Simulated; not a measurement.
# Fermi surface of HfPd2 in space group I4/mmm

The calculation's input:

```yaml
crystal:
  lattice:
    - [-1.69962767, 1.69962767, 4.35708719]
    - [1.69962767, -1.69962767, 4.35708719]
    - [1.69962767, 1.69962767, -4.35708719]
  atoms:
    - { symbol: Hf, position: [0.0, 0.0, 0.0] }
    - { symbol: Pd, position: [0.33902774, 0.33902774, 0.0] }
    - { symbol: Pd, position: [0.66097226, 0.66097226, 0.0] }
basis:
  ecutwfc: 420
kpoints:
  mp_grid: { grid: [16, 16, 16] }
hamiltonian:
  xc: pbe
scf:
  occupations: { method: gaussian, width: 0.05 }
output:
  forces: true
  eigenvalues: true
  eigenstates:
    nscf_kmesh: { grid: [24, 24, 24] }
    top_band: c6
    de_dk: true
    localisation: true
  stress: true
checkpoint:
  write: ck
  compress: false
  write_wavefunctions: false
  write_every: 100000
```

Launched as:

```sh
dft run input.yaml --threads 1 --pin off --max-ram 3072MiB --backend cpu --events-out ev --progress --plain --runs-dir out
```

Computed with DFT PBE, scalar-relativistic, plane waves, PAW; levels and slopes on a dense k mesh at the converged density. No spin polarisation. The levels come from a k mesh of 24×24×24 points. Cell and positions as given, without relaxation (residual pressure 5 GPa). The cell comes from a database of computed structures, not from a measurement.

Part 1: The sheets

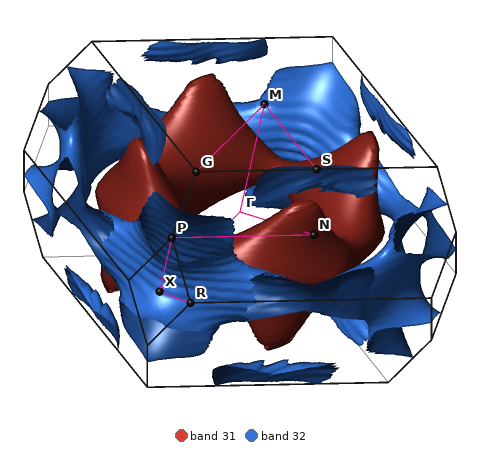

Fermi surface of this crystal. Each colour is one band. The brighter face of a sheet looks towards empty states.

Summarise the topology of this Fermi surface.

Answer. Two bands cross the Fermi level; this is a three-dimensional metal.

Band 31: one hole pocket in a ring or shell around Γ (11 % of the zone). Band 32: an open electron network that joins neighbouring zones in all directions (11 % of the zone).

Part 2: Speeds

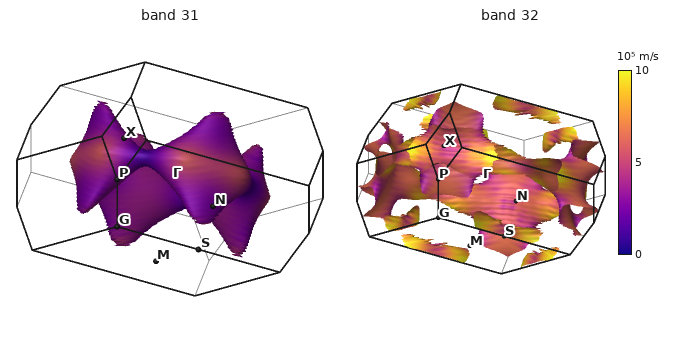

Fermi surface of this crystal, coloured by the Fermi speed.

Give the range and mean of the Fermi speed for each band.

Answer. Band 31: 1.8 to 5.3 × 10⁵ m/s over most of the sheet, 3.1 × 10⁵ m/s on average over states. Band 32: 4.2 to 9.3 × 10⁵ m/s over most of the sheet, 6.3 × 10⁵ m/s on average over states.

Which of these bands adds most to the density of states at the Fermi level?

Answer. Band 31, with 1.2 of 2.0 states/eV per cell.

Part 3: Cuts and bands

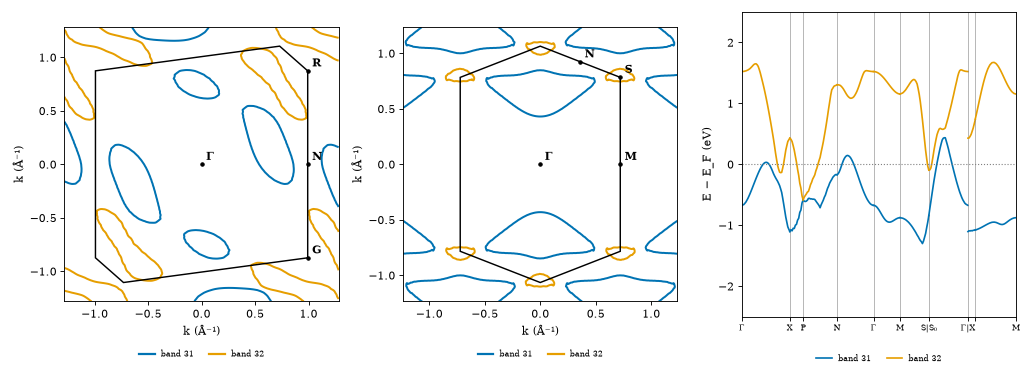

This crystal: cuts through the Fermi surface in the plane through Γ, N and R and the plane through Γ, M and N, and the bands that cross the Fermi level.

Give each band's level at the labelled points, in eV from the Fermi level.

Answer.
| band | Γ | M | X | P | N |
| --- | --- | --- | --- | --- | --- |
| band 31 | −0.67 | −0.88 | −1.10 | −0.58 | −0.17 |
| band 32 | +1.52 | +1.15 | +0.43 | −0.58 | +1.31 |

Negative values are filled states.

Part 4: Weight on the atoms

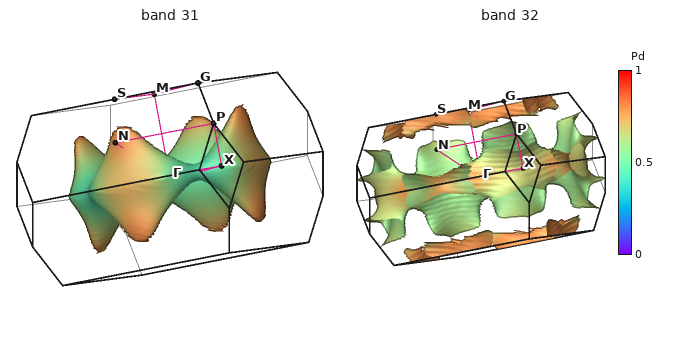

Fermi surface of this crystal, coloured by the weight of the states on Pd (Voronoi cells).

How much Pd character do the sheets have, and what else?

Answer. Band 31: Pd (60 %) and Hf (40 %). Band 32: Pd (65 %) and Hf (35 %).

Spin-orbit coupling is left out; with Hf and Pd it can split, shift or remove sheets. The mesh is coarse (steps of 0.11 Å⁻¹). Necks and pockets thinner than about two mesh steps aren't resolved, so separate pockets may in truth be joined.

Time for the whole run: 110 s on 1 thread of Intel(R) Xeon(R) Platinum 8259CL CPU @ 2.50GHz (Skylake/Cascade Lake), on a shared host, peak memory 1.1 GiB.
